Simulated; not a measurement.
GeSe

```
Ge Se
1.0
    11.16664    0.00000    0.00000
     0.00000    3.87638    0.00000
     0.00000    0.00000    4.53972
Ge Se
4 4
Direct
  0.87409 0.75000 0.62267
  0.62591 0.25000 0.12267
  0.37409 0.75000 0.87733
  0.12591 0.25000 0.37733
  0.64759 0.75000 0.50178
  0.85241 0.25000 0.00178
  0.14759 0.75000 0.99822
  0.35241 0.25000 0.49822
```

Space group Pnma; a structure taken from a database or generated by program, which may or may not match a known phase.

These are results of DFT PBE, scalar-relativistic, plane waves, PAW, not measurements.

In a PAW calculation such maps are meaningful between the atoms, not at the nuclei.

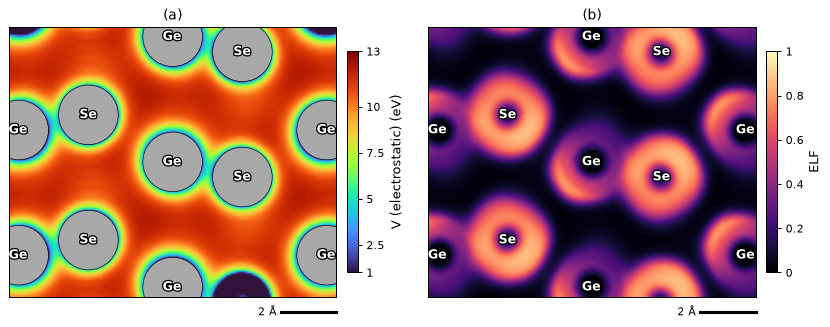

Figure 1. (a) electrostatic potential energy of an electron; (b) electron localisation function on the (010) plane of the conventional cell. Grey discs cover the atomic cores in the potential map.

Question: What do the fields say about this system?

Answer: Atoms in the plane: Ge and Se.
Ge–Se (2.59 Å): the ELF is about 0.70 at the midpoint.
The ELF also peaks beside Se and Ge, away from the bonds: lone-pair regions.
Outside the cores the potential energy rises away from the atoms and is highest about 2.2 Å from the nearest atoms; its zero is arbitrary.

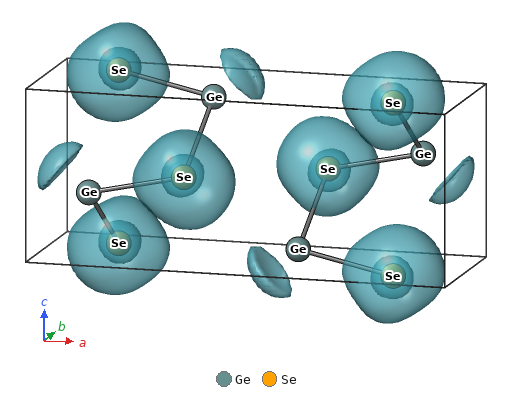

Figure 2. Isosurface of the electron localisation function at 0.65 (cyan), seen slightly off an axis. Core shells and regions of very low density are left out. Sticks mark near contacts.

Question: Where are the electrons localised?

Answer: The ELF exceeds this value in four regions on Se in which the atom's valence shell and bonds are merged and four lobes on Ge, pointing away from the bonds (lone pairs), counted in one cell of 8 atoms. Any copies at cell faces, edges or corners count once.

Question: Does the calculation give a band gap?

Answer: It is gapped, with a Kohn–Sham gap of 0.89 eV on the k-point mesh (the band edges may lie off the mesh, which would make the gap smaller).

Question: How much charge does the calculation move between the atoms?

Answer: Electrons move from Ge towards Se. Bader charges: Ge +0.65 and Se −0.65 e.

Time and hardware: the PBE single point behind this (8 atoms in its input) took 5.5 min (wall time) on one thread of Intel Xeon at 2.7 GHz, with a peak memory of 1.6 GiB. Command: `dft run input.yaml --threads 1 --pin off --max-ram 2560MiB --backend cpu --events-out ev --progress --plain --runs-dir out`. The host was shared with other jobs. The program was a development build.
